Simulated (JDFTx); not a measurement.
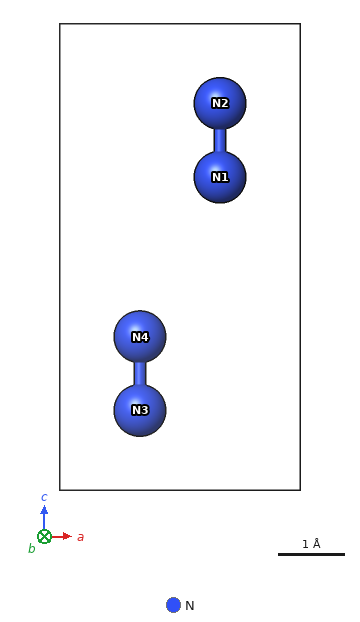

Fig. 1: The structure (ball-and-stick view of the cell of the calculation, along the b axis; atoms are numbered from 1 in the order of the input).

Single-point calculation at one volume of an equation of state, with input and output: N

N (P6₃/mmc, 4 atoms in the cell), computed with Kohn-Sham DFT of a periodic cell, PBE, PseudoDojo-SR-PBE-0.5-standard, no spin polarisation (JDFTx 1.7.0 (patched build)).

The structure derives from a Materials Project entry. It belongs to a series of runs on one base structure; here: volume scaled by 1.04.

Input:
```
lattice \
    7.9785580766    -3.9892790383     0.0000000000 \
    0.0000000000     6.9096339800     0.0000000000 \
    0.0000000000     0.0000000000    13.4136508397
coords-type Lattice
ion N      0.6666666667     0.3333333333     0.6710699600 1
ion N      0.6666666667     0.3333333333     0.8289300400 1
ion N      0.3333333333     0.6666666667     0.1710699600 1
ion N      0.3333333333     0.6666666667     0.3289300400 1

ion-species pseudo/N.upf
elec-cutoff 42 336
elec-ex-corr gga-PBE
kpoint-folding 7 7 4
elec-smearing Fermi 0.0018374661
elec-n-bands 16
electronic-SCF nIterations 100 energyDiffThreshold 1e-09
electronic-minimize nIterations 30 energyDiffThreshold 1e-7
forces-output-coords Cartesian

dump-name run.$VAR
dump End Ecomponents EigStats BandEigs Kpoints Forces Stress
```

Run as:
```bash
jdftx -c 1 -i N.in -o N.out
```

Output:
```
*************** JDFTx 1.7.0 (patched build) ***************

Input parsed successfully to the following command list (including defaults):
[... the input with its defaults ...]

---------- Setting up symmetries ----------

Found 24 point-group symmetries of the bravais lattice
Found 24 space-group symmetries with basis
Applied RMS atom displacement 4.60642e-10 bohrs to make symmetries exact.

---------- Initializing the Grid ----------
R =
[      7.97856     -3.98928            0  ]
[            0      6.90963            0  ]
[            0            0      13.4137  ]
unit cell volume = 739.48
G =
[   0.787509   0.454668         -0  ]
[          0   0.909337          0  ]
[          0         -0   0.468417  ]
Minimum fftbox size, Smin = [  68  68  112  ]
Chosen fftbox size, S = [  70  70  112  ]

---------- Initializing tighter grid for wavefunction operations ----------
R =
[      7.97856     -3.98928            0  ]
[            0      6.90963            0  ]
[            0            0      13.4137  ]
unit cell volume = 739.48
G =
[   0.787509   0.454668         -0  ]
[          0   0.909337          0  ]
[          0         -0   0.468417  ]
Minimum fftbox size, Smin = [  48  48  80  ]
Chosen fftbox size, S = [  48  48  80  ]

---------- Exchange Correlation functional ----------
Initalized PBE GGA exchange.
Initalized PBE GGA correlation.

---------- Setting up pseudopotentials ----------
Width of ionic core gaussian charges (only for fluid interactions / plotting) set to 0

Reading pseudopotential file 'pseudo/N.upf':
  'N' pseudopotential, 'PBE' functional
  Generated using ONCVPSP code by D. R. Hamann
  5 valence electrons, 2 orbitals, 4 projectors, 1001 radial grid points, with lMax = 1
    2S    l: 0   occupation:  2.0   eigenvalue: -0.682907
    2P    l: 1   occupation:  3.0   eigenvalue: -0.260548
  Core radius for overlap checks: 1.31 bohrs.

Initialized 1 species with 4 total atoms.

Folded 1 k-points by 7x7x4 to 196 k-points.

---------- Setting up k-points, bands, fillings ----------
Reduced to 24 k-points under symmetry.
Computing the number of bands and number of electrons
Calculating initial fillings.
nElectrons:  20.000000   nBands: 16   nStates: 24

----- Setting up reduced wavefunction bases (one per k-point) -----
average nbasis = 9613.474 , ideal nbasis = 9613.785

---------- Setting up ewald sum ----------
Optimum gaussian width for ewald sums = 2.863357 bohr.
Real space sum over 1089 unit cells with max indices [  5  5  4  ]
Reciprocal space sum over 3211 terms with max indices [  6  6  9  ]

---------- Allocating electronic variables ----------
Initializing wave functions:  linear combination of atomic orbitals
N pseudo-atom occupations:   s ( 2 )  p ( 3 )
	FillingsUpdate:  mu: -0.200000000  nElectrons: 20.000000
LCAOMinimize: Iter:   0  F: -39.3664722792505657  |grad|_K:  1.844e-03  alpha:  1.000e+00
	FillingsUpdate:  mu: -0.100000000  nElectrons: 20.000000
LCAOMinimize: Iter:   1  F: -39.3779215453223372  |grad|_K:  1.785e-04  alpha:  9.620e-01  linmin:  4.228e-01  cgtest: -8.693e-01
LCAOMinimize: 	Bad step direction: g.d > 0.
[... 8 lines of inner loops ...]
LCAOMinimize: Iter:   4  F: -39.3780173948807146  |grad|_K:  1.476e-08  alpha:  8.766e-01  linmin: -5.947e-04  cgtest:  1.166e-03
	FillingsUpdate:  mu: -0.100000000  nElectrons: 20.000000
LCAOMinimize: Iter:   5  F: -39.3780173948807359  |grad|_K:  2.504e-09  alpha:  1.167e+00  linmin:  7.100e-02  cgtest: -9.996e-01
LCAOMinimize: Converged (|Delta F|<1.000000e-06 for 2 iters).

-------- Electronic minimization -----------
Will mix electronic density at each iteration.
	FillingsUpdate:  mu: -0.100000000  nElectrons: 20.000000
	FillingsUpdate:  mu: -0.100000000  nElectrons: 20.000000
SCF: Cycle:  0   F: -39.769807267078257   dF: -3.918e-01   |Residual|: 4.576e-01   |deigs|: 1.168e-01
	FillingsUpdate:  mu: -0.100000000  nElectrons: 20.000000
SCF: Cycle:  1   F: -39.865054196665334   dF: -9.525e-02   |Residual|: 1.980e-01   |deigs|: 7.323e-02
	FillingsUpdate:  mu: -0.100000000  nElectrons: 20.000000
SCF: Cycle:  2   F: -39.900573124784799   dF: -3.552e-02   |Residual|: 4.294e-02   |deigs|: 5.826e-02
	FillingsUpdate:  mu: -0.100000000  nElectrons: 20.000000
SCF: Cycle:  3   F: -39.901377124592976   dF: -8.040e-04   |Residual|: 2.155e-02   |deigs|: 5.326e-03
	FillingsUpdate:  mu: -0.100000000  nElectrons: 20.000000
SCF: Cycle:  4   F: -39.901405855115037   dF: -2.873e-05   |Residual|: 1.022e-02   |deigs|: 2.952e-03
	FillingsUpdate:  mu: -0.100000000  nElectrons: 20.000000
SCF: Cycle:  5   F: -39.901529418183202   dF: -1.236e-04   |Residual|: 2.972e-03   |deigs|: 2.846e-03
	FillingsUpdate:  mu: -0.100000000  nElectrons: 20.000000
SCF: Cycle:  6   F: -39.901540866323927   dF: -1.145e-05   |Residual|: 2.027e-03   |deigs|: 1.174e-03
	FillingsUpdate:  mu: -0.100000000  nElectrons: 20.000000
SCF: Cycle:  7   F: -39.901543834578092   dF: -2.968e-06   |Residual|: 8.749e-04   |deigs|: 3.101e-04
	FillingsUpdate:  mu: -0.100000000  nElectrons: 20.000000
SCF: Cycle:  8   F: -39.901545041972625   dF: -1.207e-06   |Residual|: 1.501e-04   |deigs|: 2.513e-04
	FillingsUpdate:  mu: -0.100000000  nElectrons: 20.000000
SCF: Cycle:  9   F: -39.901545354797435   dF: -3.128e-07   |Residual|: 1.203e-04   |deigs|: 1.132e-04
	FillingsUpdate:  mu: -0.100000000  nElectrons: 20.000000
SCF: Cycle: 10   F: -39.901545522423660   dF: -1.676e-07   |Residual|: 1.326e-04   |deigs|: 9.208e-05
	FillingsUpdate:  mu: -0.100000000  nElectrons: 20.000000
SCF: Cycle: 11   F: -39.901545566881197   dF: -4.446e-08   |Residual|: 6.226e-05   |deigs|: 3.077e-05
	FillingsUpdate:  mu: -0.100000000  nElectrons: 20.000000
SCF: Cycle: 12   F: -39.901545593400051   dF: -2.652e-08   |Residual|: 4.112e-05   |deigs|: 1.942e-05
	FillingsUpdate:  mu: -0.100000000  nElectrons: 20.000000
SCF: Cycle: 13   F: -39.901545599574263   dF: -6.174e-09   |Residual|: 2.919e-05   |deigs|: 1.052e-05
	FillingsUpdate:  mu: -0.100000000  nElectrons: 20.000000
SCF: Cycle: 14   F: -39.901545604087403   dF: -4.513e-09   |Residual|: 1.328e-05   |deigs|: 2.558e-05
	FillingsUpdate:  mu: -0.100000000  nElectrons: 20.000000
SCF: Cycle: 15   F: -39.901545604994539   dF: -9.071e-10   |Residual|: 1.153e-05   |deigs|: 1.149e-05
	FillingsUpdate:  mu: -0.100000000  nElectrons: 20.000000
SCF: Cycle: 16   F: -39.901545605607240   dF: -6.127e-10   |Residual|: 2.872e-06   |deigs|: 1.156e-05
SCF: Converged (|Delta E|<1.000000e-09 for 2 iters).

Setting wave functions to eigenvectors of Hamiltonian

# Stress tensor in Cartesian coordinates [Eh/a0^3]:
[ -5.64885e-06            0            0  ]
[            0 -5.64885e-06            0  ]
[            0            0  0.000246893  ]

# Ionic positions in lattice coordinates:
ion N   0.666666666666667   0.333333333333333   0.671069960000000 1
ion N   0.666666666666667   0.333333333333333   0.828930040000000 1
ion N   0.333333333333333   0.666666666666667   0.171069960000000 1
ion N   0.333333333333333   0.666666666666667   0.328930040000000 1

# Forces in Cartesian coordinates:
force N   0.000000000000000   0.000000000000000   0.044543319773085 1
force N  -0.000000000000000  -0.000000000000000  -0.044543319773085 1
force N  -0.000000000000000   0.000000000000000   0.044543319773084 1
force N   0.000000000000000  -0.000000000000000  -0.044543319773084 1

# Energy components:
   Eewald =      -15.3712187581719988
       EH =       19.0024573169990987
     Eloc =      -56.8478451054380187
      Enl =       -3.3594642209575523
      Exc =      -11.8027975350122922
 Exc_core =        1.5906704436961743
       KE =       26.8866522532773615
-------------------------------------
     Etot =      -39.9015456056072395

IonicMinimize: Iter:   0  F: -39.901545605607240  |grad|_K:  2.572e-02
IonicMinimize: None of the convergence criteria satisfied after 0 iterations.

#--- Lowdin population analysis ---
# oxidation-state N +0.091 +0.091 +0.091 +0.091

Dumping 'run.eigStats' ...
	eMin: -0.897110 at state 0 ( [ +0.000000 +0.000000 +0.000000 ] spin 0 )
	HOMO: -0.224864 at state 0 ( [ +0.000000 +0.000000 +0.000000 ] spin 0 )
	mu  : -0.100000
	LUMO: +0.031343 at state 21 ( [ +0.285714 +0.285714 +0.000000 ] spin 0 )
	eMax: +0.246402 at state 21 ( [ +0.285714 +0.285714 +0.000000 ] spin 0 )
	HOMO-LUMO gap: +0.256207
	Optical gap  : +0.265638 at state 18 ( [ +0.142857 +0.428571 +0.000000 ] spin 0 )
Done!
```

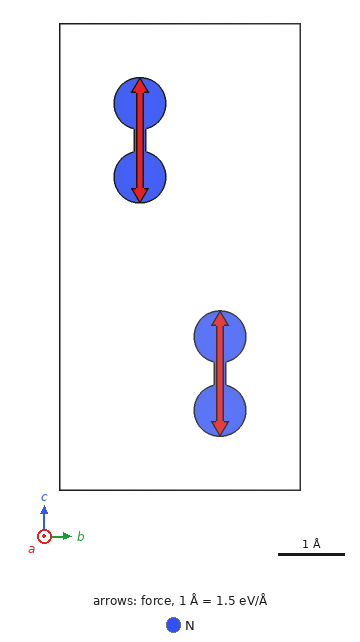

Fig. 2: Forces on the atoms as red arrows (ball-and-stick view of the cell of the calculation, along the a axis; atoms are numbered from 1 in the order of the input). The largest act on all 4 N atoms (2.29 eV/Å). The geometry is not a stationary point of this energy.

Summary:

| quantity | value |
| --- | --- |
| outcome | converged |
| space group (tolerance 0.01 Å) | P6₃/mmc (194) |
| electrons treated | 20 |
| free energy | −1085.7764 eV |
| gap on the k-point mesh | 6.97 eV |
| pressure | −2.31 GPa |
| largest force (length of the vector) | 2.291 eV/Å |
| hardware | 1 thread of Arm Neoverse V1, 24 GiB of memory available, shared host |
| wall time | 3.8 min |
| peak memory | 0.28 GiB |
